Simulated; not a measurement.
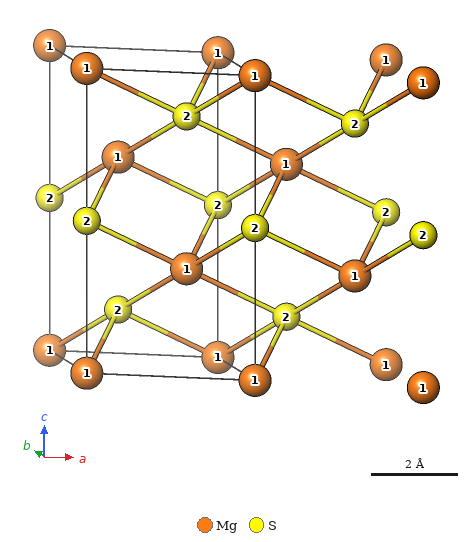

**Figure 1.** The structure as given in the input (ball-and-stick view of the cell 3 times as large as that of the calculation, set on its symmetry axes, repeated 2 × 1 × 1, seen slightly off an axis; atoms are numbered from 1 in the order of the input).

MgS: single-point calculation

MgS (R-3m, 2 atoms in the cell), computed with DFT PBEsol, scalar-relativistic, plane waves, PAW, no spin polarisation.

The structure derives from an entry of the Crystallography Open Database. It belongs to a series of runs on one base structure; here: ratio of the length along [111] to the lengths across it x 0.71, volume and fractional coordinates fixed. Figures and captions count atoms from 1; the log counts them from 0 in places.

Output
```
Engine: dft, x86_64-unknown-linux-gnu
Pseudopotentials: kind: paw
Pseudopotential: Mg, paw, valence charge 10, recommended cutoff 420 eV (normal), Mg.paw
Pseudopotential: S, paw, valence charge 6, recommended cutoff 420 eV (normal), S.paw
Functional definition: PBEsol
  exchange = pbesol_x
  correlation = pbesol_c
Crystal: 2 atoms, lattice volume = 35.219 Å³
Basis set: ecut = 420 eV, 679 PW (Γ), exchange–correlation on 48×48×48 points (8 copies of the dense FFT grid, shifted against one another)
Bands: 12, of which v1, the nominal top of the filled ones, is band 8 counted from 1 (7 counted from 0)
Symmetry: 12 space group operations
Space group: R-3m (ITA 166), of the structure as read, at distance tolerance 3.3e-5 Å
k-points: 65 of 512
Non-local potential: Mg, projectors of the file, l = 0: 3, l = 1: 2, l = 2: 1
Non-local potential: S, projectors of the file, l = 0: 2, l = 1: 2, l = 2: 2
PAW form: soft (Blöchl's): semilocal exchange-correlation on the pseudo side does not see the compensation charge
PAW frozen core: Mg, regenerated for the run's functional, and the local potential with it (the file was generated under x = pbe(κ = 0.804, μ = 0.2195149727645171), c = pbe(β = 0.06672455060314922))
PAW frozen core: S, regenerated for the run's functional, and the local potential with it (the file was generated under x = pbe(κ = 0.804, μ = 0.2195149727645171), c = pbe(β = 0.06672455060314922))
PAW one-centre angular grid: Mg, 110 points (default); XC on 64 Gauss nodes
PAW one-centre angular grid: S, 110 points (default); XC on 64 Gauss nodes
Initial density: superposition of atomic densities (neutral atoms: chi_scale 0, normalization atom), corrected by the library's trained network
Initial wavefunctions: pseudopotential atomic-orbital guess
Functional: x = pbesol(κ = 0.804, μ = 0.12345679012345678), c = pbesol(β = 0.046)
SCF iter   1: F=—  HF=-2799.278237 eV  |F-HF|=—  |Δ(HF+E_count)|=         —  Δρ=2.90e-3  dr2=3.18e-3  ethr=1.77e-3  ⟨swp⟩=6.0  Hψ=4703  notcnv=0
preconditioner: auto → none  [insulator: Δε(μ)=0.518 eV  Ē_g=11.225 eV  σ=0.050 eV  W_gap=1.00  n_scr=6 (ndim 8)  ℏωp=17.7 eV  f_vac=0.000  D(μ)=0.00/eV (n_scr^D=0)  ε∞_Penn≈3.5]
SCF iter   2: F=—  HF=-2799.276471 eV  |F-HF|=—  |Δ(HF+E_count)|=   1.77e-3  Δρ=1.12e-3  dr2=4.28e-4  ethr=1.99e-5  ⟨swp⟩=2.2  Hψ=1607  notcnv=0
SCF iter   3: F=—  HF=-2799.276438 eV  |F-HF|=—  |Δ(HF+E_count)|=   3.31e-5  Δρ=3.51e-4  dr2=5.39e-5  ethr=2.68e-6  ⟨swp⟩=2.2  Hψ=1096  notcnv=0
SCF iter   4: F=—  HF=-2799.276439 eV  |F-HF|=—  |Δ(HF+E_count)|=   1.22e-6  Δρ=1.57e-4  dr2=1.35e-5  ethr=3.37e-7  ⟨swp⟩=2.0  Hψ=1040  notcnv=0
SCF iter   5: F=—  HF=-2799.276436 eV  |F-HF|=—  |Δ(HF+E_count)|=   2.74e-6  Δρ=8.72e-5  dr2=4.72e-6  ethr=8.44e-8  ⟨swp⟩=1.0  Hψ=780  notcnv=0
SCF iter   6: F=—  HF=-2799.276435 eV  |F-HF|=—  |Δ(HF+E_count)|=   1.38e-6  Δρ=2.70e-5  dr2=4.70e-7  ethr=2.95e-8  ⟨swp⟩=2.1  Hψ=942  notcnv=0
SCF iter   7: F=-2799.276435 eV  HF=-2799.276435 eV  |F-HF|=1.26e-8  |Δ(HF+E_count)|=   1.48e-7  Δρ=5.09e-6  dr2=1.71e-8  ethr=6.25e-10  ⟨swp⟩=5.8  Hψ=3432  notcnv=0
SCF 1 converged in 7 iterations: F = -2799.276435 eV  dr2 = 1.71e-8
  greatest PAW one-centre occupation: 1.000 electrons in one spin orbital (limit 2), on the Mg atom at site 0 (counted from 0), in its partial waves of l = 0
SCF converged after 7 iterations
Free energy (F): -2799.276435 eV
Harris-Foulkes:  -2799.276435 eV  (|F-HF|=1.26e-8)
Internal energy: -2799.276435 eV  (E = F + TS)
E sigma→0 (E₀):  -2799.276435 eV
Fermi energy:    7.824670 eV
--- Per-component energies (eV) ---
  E_band       = -330.389784
  E_kinetic    = 184.580582
  E_local      = -1651.990987  (includes V_loc(G=0)·N_el)
  E_nonlocal   = 124.365847
  E_hartree    = 585.799418
  E_xc         = -126.050017
  E_vxc        = -126.224149  (∫ρ·V_xc dr)
  E_paw        = -865.881062  (= ΣΔE_a)
  E_vpaw       = -32.719678  (= ΣTr[D̂ρ^β])
  E_aug_tail   = -0.000002  (compensation charges beyond the density's cutoff)
  E_ewald      = -1050.221024
  E_core_change = 0.120812  (= ΣΔE_core)
  E_smearing   = -0.000000  (= −TS)
  E_closure    = 0.000000  (closes the sum)
  Σ components = -2799.276435   (vs F -2799.276435, Δ=0.00e0)
--- Forces (eV/Å), atoms counted from 1 ---
  atom   1  Mg    -0.00000000     0.00000000     0.00000000
  atom   2  S      0.00000000    -0.00000000     0.00000000
  max |Σ_I F_I| component: 7.89e-31 eV/Å
--- Stress (GPa, compression-positive) ---
       -1.003806       6.349186       6.349186
        6.349186      -1.003806       6.349186
        6.349186       6.349186      -1.003806
  P = ⅓ Tr σ = -1.0038 GPa (-10.038 kbar)
--- Band table (eV; the first three rows and the last of 65) ---
  k-point 0: bands = ["-68.2510", "-35.2195", "-35.1724", "-35.1724", "-6.1625", "6.0149", "6.0149", "7.5467", "9.0889", "12.7111", "12.7111", "17.8175"]
  k-point 1: bands = ["-68.2509", "-35.2201", "-35.1732", "-35.1723", "-6.0253", "5.0131", "6.0336", "7.3070", "9.8752", "12.9682", "13.2627", "16.6014"]
  k-point 2: bands = ["-68.2508", "-35.2216", "-35.1750", "-35.1721", "-5.6547", "3.2548", "6.0866", "7.1953", "10.7380", "13.5411", "13.9209", "15.4172"]
  k-point 64: bands = ["-68.2498", "-35.2318", "-35.1771", "-35.1771", "-3.7897", "2.8199", "4.6875", "4.6875", "9.0532", "10.9361", "10.9361", "14.4954"]
```

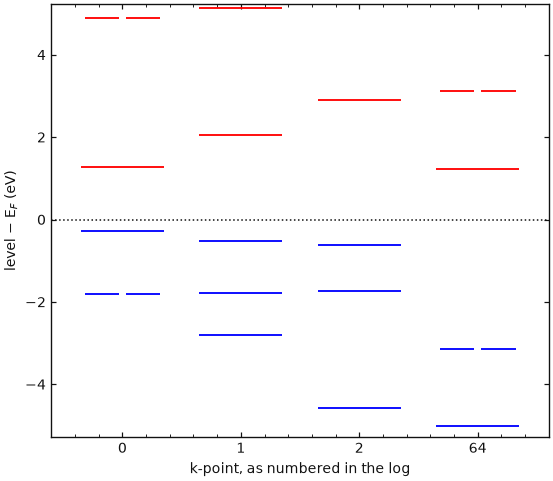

**Figure 2.** Kohn–Sham levels near the Fermi level (dotted) at the few k-points that the log prints; levels within 0.02 eV of each other stand side by side. Among these points the highest filled and lowest empty levels are 1.51 eV apart; the gap on the full mesh, 0.56 eV, has an edge at a point that isn't printed.

This output came from the following input.

Input
```yaml
crystal:
  lattice:
    - [-0.5638143949, 2.3524669581, 2.3524669581]
    - [2.3524669581, -0.5638143949, 2.3524669581]
    - [2.3524669581, 2.3524669581, -0.5638143949]
  atoms:
    - { symbol: Mg, position: [0.0, 0.0, 0.0] }
    - { symbol: S, position: [0.5, 0.5, 0.5] }
basis:
  ecutwfc: 420
kpoints:
  mp_grid: { grid: [8, 8, 8] }
hamiltonian:
  xc: pbesol
scf:
  occupations: { method: gaussian, width: 0.05 }
output:
  forces: true
  stress: true
  eigenvalues: true
```

Launched with:
```bash
dft run input.yaml --threads 1 --pin off --max-ram 1228MiB --backend cpu --events-out ev --progress --plain --runs-dir out
```

Results in brief

| quantity | value |
| --- | --- |
| outcome | converged |
| space group (tolerance 0.01 Å) | R-3m (166) |
| electrons treated | 16 |
| free energy | −2799.2764 eV |
| Fermi energy | 7.825 eV |
| gap on the k-point mesh | 0.56 eV |
| pressure | −1.00 GPa |
| largest force (length of the vector) | under 0.001 eV/Å |
| hardware | 1 thread of an x86-64 CPU, shared host |
| wall time | 0.96 s |
| peak memory | 0.35 GiB |
